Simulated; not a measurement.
**Two runs on CrCuO2**

System: CrCuO2 (P6₃/mmc, 8 atoms in the cell).
Method of the first run: DFT, PBE, PAW, plane waves, scalar-relativistic, spin-polarised.

The structure derives from an entry of the Crystallography Open Database. Text and figures count atoms from 1; the logs count them from 0 in places.

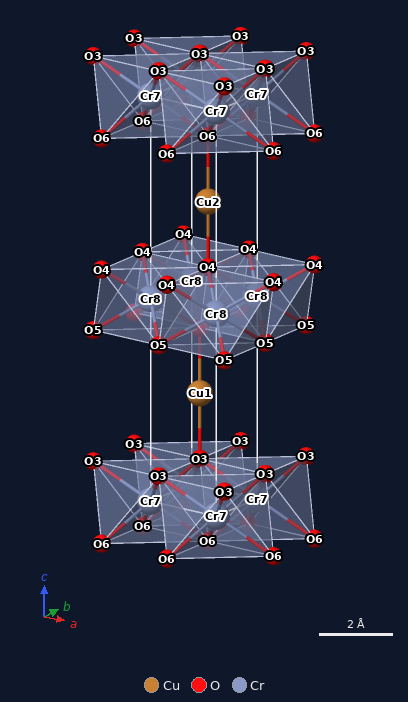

**Figure 1.** The structure (polyhedral view of the cell of the calculation, seen slightly off an axis; polyhedra are completed across the faces of the cell; atoms are numbered from 1 in the order of the input).

## Input file, the first run
```yaml
crystal:
  lattice:
    - [2.97400019, 0.0, 0.0]
    - [-1.4870001, 2.57555972, 0.0]
    - [0.0, 0.0, 11.4]
  atoms:
    - { symbol: Cu, position: [0.33333333, 0.66666667, 0.25] }
    - { symbol: Cu, position: [0.66666667, 0.33333333, 0.75] }
    - { symbol: O, position: [0.33333333, 0.66666667, 0.0881] }
    - { symbol: O, position: [0.66666667, 0.33333333, 0.5881] }
    - { symbol: O, position: [0.33333333, 0.66666667, 0.4119] }
    - { symbol: O, position: [0.66666667, 0.33333333, 0.9119] }
    - { symbol: Cr, position: [0.0, 0.0, 0.0] }
    - { symbol: Cr, position: [0.0, 0.0, 0.5] }
hamiltonian:
  xc: pbe
  pseudopotentials: { kind: paw }
basis:
  ecutwfc: 420
kpoints:
  mp_grid: { grid: [7, 7, 2] }
scf:
  occupations: { method: gaussian, width: 0.02 }
  lower_state_search: "off"
output:
  forces: true
  stress: true
magnetization:
  spin_polarized: true
```

Hardware: 2 threads of an Arm (aarch64) CPU, shared host.

## Output, shortened to warnings, some set-up lines, iterations and results (the first run)
```
Basis set: ecut = 420 eV, 1683 PW (Γ), exchange–correlation on 40×40×160 points (8 copies of the dense FFT grid, shifted against one another)
Symmetry: 24 space group operations
k-points: 16 of 98
Initial density: superposition of atomic densities (chi_scale 0.1, normalization cell, long waves kept (reshape's long-wave potential 0.32 eV rms))
[...]
SCF iter   1: F=—  HF=-22274.917331 eV  |F-HF|=—  |Δ(HF+E_count)|=         —  Δρ=4.51e-2 (↑4.51e-2 ↓4.51e-2)  dr2=9.91e0  dr2_m=0.00e0  M=0.000 μB ∫|m|=0.000 μB  β_m=0.30  …
SCF iter   2: F=—  HF=-22271.001532 eV  |F-HF|=—  |Δ(HF+E_count)|=    3.92e0  Δρ=1.61e-1 (↑1.61e-1 ↓1.39e-1)  dr2=3.88e0  dr2_m=1.65e1  M=7.196 μB ∫|m|=7.196 μB  ethr=3.10e-3 …
SCF iter   3: F=—  HF=-22276.767382 eV  |F-HF|=—  |Δ(HF+E_count)|=         —  Δρ=5.36e-2 (↑5.36e-2 ↓2.27e-2)  dr2=1.05e0  dr2_m=6.76e-1  M=6.000 μB ∫|m|=6.042 μB  β_m=0.30  …
SCF iter   4: F=—  HF=-22276.788237 eV  |F-HF|=—  |Δ(HF+E_count)|=   2.09e-2  Δρ=2.77e-2 (↑2.77e-2 ↓2.39e-2)  dr2=3.40e-1  dr2_m=3.54e-1  M=6.000 μB ∫|m|=6.044 μB  β_m=0.45  …
SCF iter   5: F=—  HF=-22276.945849 eV  |F-HF|=—  |Δ(HF+E_count)|=   1.58e-1  Δρ=2.27e-2 (↑2.27e-2 ↓9.84e-3)  dr2=2.39e-1  dr2_m=1.08e-1  M=6.000 μB ∫|m|=6.052 μB  β_m=0.64  …
SCF iter   6: F=—  HF=-22277.034799 eV  |F-HF|=—  |Δ(HF+E_count)|=   8.89e-2  Δρ=7.97e-3 (↑7.97e-3 ↓6.35e-3)  dr2=1.17e-1  dr2_m=3.16e-3  M=6.000 μB ∫|m|=6.082 μB  β_m=0.53  …
SCF iter   7: F=—  HF=-22277.004761 eV  |F-HF|=—  |Δ(HF+E_count)|=   3.00e-2  Δρ=2.41e-3 (↑2.41e-3 ↓2.11e-3)  dr2=1.24e-2  dr2_m=3.26e-4  M=6.000 μB ∫|m|=6.084 μB  β_m=0.69  …
SCF iter   8: F=—  HF=-22277.005228 eV  |F-HF|=—  |Δ(HF+E_count)|=   4.67e-4  Δρ=6.94e-4 (↑6.94e-4 ↓6.59e-4)  dr2=1.86e-3  dr2_m=2.19e-5  M=6.000 μB ∫|m|=6.093 μB  β_m=0.85  …
SCF iter   9: F=—  HF=-22277.005607 eV  |F-HF|=—  |Δ(HF+E_count)|=   3.79e-4  Δρ=6.40e-4 (↑5.38e-4 ↓6.40e-4)  dr2=9.77e-4  dr2_m=4.16e-6  M=6.000 μB ∫|m|=6.095 μB  β_m=0.80  …
SCF iter  10: F=—  HF=-22277.005450 eV  |F-HF|=—  |Δ(HF+E_count)|=   1.57e-4  Δρ=1.04e-4 (↑1.04e-4 ↓1.03e-4)  dr2=2.31e-5  dr2_m=7.52e-7  M=6.000 μB ∫|m|=6.097 μB  β_m=0.89  …
SCF iter  11: F=—  HF=-22277.004876 eV  |F-HF|=—  |Δ(HF+E_count)|=   5.74e-4  Δρ=6.19e-5 (↑5.75e-5 ↓6.19e-5)  dr2=6.90e-6  dr2_m=1.79e-7  M=6.000 μB ∫|m|=6.097 μB  β_m=0.95  …
SCF iter  12: F=—  HF=-22277.004876 eV  |F-HF|=—  |Δ(HF+E_count)|=   3.37e-7  Δρ=1.68e-5 (↑1.68e-5 ↓6.74e-6)  dr2=3.62e-7  dr2_m=3.51e-8  M=6.000 μB ∫|m|=6.096 μB  β_m=0.97  …
SCF iter  13: F=-22277.004876 eV  HF=-22277.004876 eV  |F-HF|=4.83e-9  |Δ(HF+E_count)|=   2.78e-8  Δρ=2.46e-6 (↑2.46e-6 ↓1.43e-6)  dr2=4.38e-9  dr2_m=1.50e-9  M=6.000 μB …
SCF 1 converged in 13 iterations: F = -22277.004876 eV  dr2 = 4.38e-9
SCF converged after 13 iterations
Magnetization: 6.0000 μB (48.0000 up, 42.0000 down)
Absolute magnetization: 6.1051 μB (∫|ρ↑−ρ↓|, with the PAW one-centre terms)
Spin contamination: 0.0407 ħ² per cell (⟨S²⟩ above its minimum at these occupations)
Per-site moments (μB) at R_I (Å): [(0.010264140339279132, 0.7613347500000001), (0.010264140339279144, 0.7613347500000003), (0.007332727847222565, 0.7613347500000001), (0.007332727847222589, 0.7613347500000006), (0.007332727847222708, 0.7613347500000001), (0.0073327278472226035, 0.7613347500000003), …
Free energy (F): -22277.004876 eV
Harris-Foulkes:  -22277.004876 eV  (|F-HF|=4.83e-9)
Internal energy: -22277.004876 eV  (E = F + TS)
E sigma→0 (E₀):  -22277.004876 eV
Fermi energy:    12.411724 eV
--- Per-component energies (eV) ---
  E_band       = -1339.103838
  E_kinetic    = 1981.145778
  E_local      = -13805.007662  (includes V_loc(G=0)·N_el)
  E_nonlocal   = 1143.787629
  E_hartree    = 5917.404105
  E_xc         = -748.123389
  E_vxc        = -956.740743  (∫ρ·V_xc dr)
  E_paw        = -6356.923186  (= ΣΔE_a)
  E_vpaw       = -1537.105543  (= ΣTr[D̂ρ^β])
  E_aug_tail   = 0.011019  (compensation charges beyond the density's cutoff)
  E_ewald      = -10409.299170
  E_smearing   = -0.000000  (= −TS)
  E_closure    = 0.000000  (closes the sum)
  Σ components = -22277.004876   (vs F -22277.004876, Δ=0.00e0)
--- Forces (eV/Å), atoms counted from 1 ---
  atom   1  Cu    -0.00000000     0.00000000     0.00000000
  atom   2  Cu     0.00000000    -0.00000000     0.00000000
  atom   3  O      0.00000000    -0.00000000    -0.02559152
  atom   4  O     -0.00000000     0.00000000    -0.02559152
  atom   5  O      0.00000000    -0.00000000     0.02559152
  atom   6  O     -0.00000000     0.00000000     0.02559152
  atom   7  Cr     0.00000000    -0.00000000     0.00000000
  atom   8  Cr     0.00000000     0.00000000     0.00000000
  max |Σ_I F_I| component: 2.78e-17 eV/Å
--- Stress (GPa, compression-positive) ---
        4.210445      -0.000000       0.000000
       -0.000000       4.210445       0.000000
        0.000000       0.000000       3.668573
  P = ⅓ Tr σ = 4.0298 GPa (40.298 kbar)
```

The second run used a changed input.

## The two runs side by side

| quantity | the first run | the second run |
| --- | --- | --- |
| outcome | converged | converged |
| free energy per atom (eV) | −2784.6256 | −2784.2922 |
| net moment of the cell (μB) | 6.00 | – |
| absolute moment of the cell (μB) | 6.11 | – |
| pressure (GPa) | 4.03 | −4.05 |
| largest force (eV/Å) | 0.026 | 0.386 |
| SCF iterations | 13 | 8 |
| irreducible k-points | 16 | 16 |
| plane waves at Γ | 1683 | 1683 |
| wall time (shared host) | 5.9 s | 2.3 s |

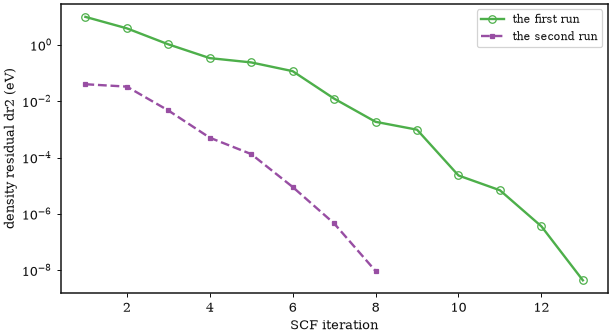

**Figure 2.** Convergence of the two runs: density residual dr2 against the SCF iteration. The first run takes 13 iterations in all, and the second run takes 8.

What was changed in the input?

The change (lines with − go, lines with + come):
```diff
-magnetization:
-  spin_polarized: true
```

With the same functional and potentials, the second run lies 333.4 meV per atom higher. The pressure goes from 4.03 to −4.05 GPa. The largest force goes from 0.026 to 0.386 eV/Å. The SCF takes 8 iterations against 13. The two runs start from different initial densities, which also moves the count.

## Output, shortened to warnings, some set-up lines, iterations and results (the second run)
```
Basis set: ecut = 420 eV, 1683 PW (Γ), exchange–correlation on 40×40×160 points (8 copies of the dense FFT grid, shifted against one another)
Symmetry: 24 space group operations
k-points: 16 of 98
Initial density: superposition of atomic densities (neutral atoms: chi_scale 0, normalization atom), corrected by the library's trained network
[...]
SCF iter   1: F=—  HF=-22274.337642 eV  |F-HF|=—  |Δ(HF+E_count)|=         —  Δρ=6.67e-3  dr2=4.02e-2  ethr=1.77e-3  ⟨swp⟩=6.4  Hψ=2703  notcnv=0
SCF iter   2: F=—  HF=-22274.343198 eV  |F-HF|=—  |Δ(HF+E_count)|=   5.56e-3  Δρ=7.48e-3  dr2=3.31e-2  ethr=4.47e-5  ⟨swp⟩=2.1  Hψ=1555  notcnv=0  defer=33
SCF iter   3: F=—  HF=-22274.338566 eV  |F-HF|=—  |Δ(HF+E_count)|=   4.63e-3  Δρ=2.80e-3  dr2=4.71e-3  ethr=3.68e-5  ⟨swp⟩=2.0  Hψ=1197  notcnv=0  defer=17
SCF iter   4: F=—  HF=-22274.337921 eV  |F-HF|=—  |Δ(HF+E_count)|=   6.45e-4  Δρ=9.10e-4  dr2=5.08e-4  ethr=5.23e-6  ⟨swp⟩=2.1  Hψ=1179  notcnv=0  defer=17
SCF iter   5: F=—  HF=-22274.337847 eV  |F-HF|=—  |Δ(HF+E_count)|=   7.39e-5  Δρ=3.87e-4  dr2=1.33e-4  ethr=5.65e-7  ⟨swp⟩=1.8  Hψ=906  notcnv=0  defer=17
SCF iter   6: F=—  HF=-22274.337834 eV  |F-HF|=—  |Δ(HF+E_count)|=   1.35e-5  Δρ=1.45e-4  dr2=9.04e-6  ethr=1.47e-7  ⟨swp⟩=2.0  Hψ=1106  notcnv=0  defer=17
SCF iter   7: F=—  HF=-22274.337738 eV  |F-HF|=—  |Δ(HF+E_count)|=   9.54e-5  Δρ=2.80e-5  dr2=4.58e-7  ethr=1.00e-8  ⟨swp⟩=2.0  Hψ=1260  notcnv=0  defer=17
SCF iter   8: F=-22274.337738 eV  HF=-22274.337738 eV  |F-HF|=5.09e-10  |Δ(HF+E_count)|=   3.62e-8  Δρ=4.76e-6  dr2=9.38e-9  ethr=1.11e-10  ⟨swp⟩=4.0  Hψ=2888  notcnv=0
SCF 1 converged in 8 iterations: F = -22274.337738 eV  dr2 = 9.38e-9
SCF converged after 8 iterations
Free energy (F): -22274.337738 eV
Harris-Foulkes:  -22274.337738 eV  (|F-HF|=5.09e-10)
Internal energy: -22274.335877 eV  (E = F + TS)
E sigma→0 (E₀):  -22274.336808 eV
Entropy (-TS):   -0.001861 eV (-0.233 meV/atom)
Fermi energy:    12.360565 eV
--- Per-component energies (eV) ---
  E_band       = -1350.006529
  E_kinetic    = 1977.139078
  E_local      = -13784.255856  (includes V_loc(G=0)·N_el)
  E_nonlocal   = 1138.003767
  E_hartree    = 5901.650514
  E_xc         = -746.782672
  E_vxc        = -955.115187  (∫ρ·V_xc dr)
  E_paw        = -6350.802503  (= ΣΔE_a)
  E_vpaw       = -1529.082377  (= ΣTr[D̂ρ^β])
  E_aug_tail   = 0.010965  (compensation charges beyond the density's cutoff)
  E_ewald      = -10409.299170
  E_smearing   = -0.001861  (= −TS)
  E_closure    = -0.000000  (closes the sum)
  Σ components = -22274.337738   (vs F -22274.337738, Δ=0.00e0)
--- Forces (eV/Å), atoms counted from 1 ---
  atom   1  Cu    -0.00000000     0.00000000     0.00000000
  atom   2  Cu     0.00000000    -0.00000000     0.00000000
  atom   3  O      0.00000000    -0.00000000     0.38646792
  atom   4  O     -0.00000000     0.00000000     0.38646792
  atom   5  O      0.00000000    -0.00000000    -0.38646792
  atom   6  O     -0.00000000     0.00000000    -0.38646792
  atom   7  Cr     0.00000000     0.00000000     0.00000000
  atom   8  Cr     0.00000000     0.00000000    -0.00000000
  max |Σ_I F_I| component: 2.78e-17 eV/Å
--- Stress (GPa, compression-positive) ---
      -10.108005      -0.000000       0.000000
       -0.000000     -10.108005       0.000000
        0.000000       0.000000       8.061643
  P = ⅓ Tr σ = -4.0515 GPa (-40.515 kbar)
```

For the first run: Warnings: spin is on but no starting moments are given. For the second run: The run has no spin polarisation, so a magnetic state may lie lower.
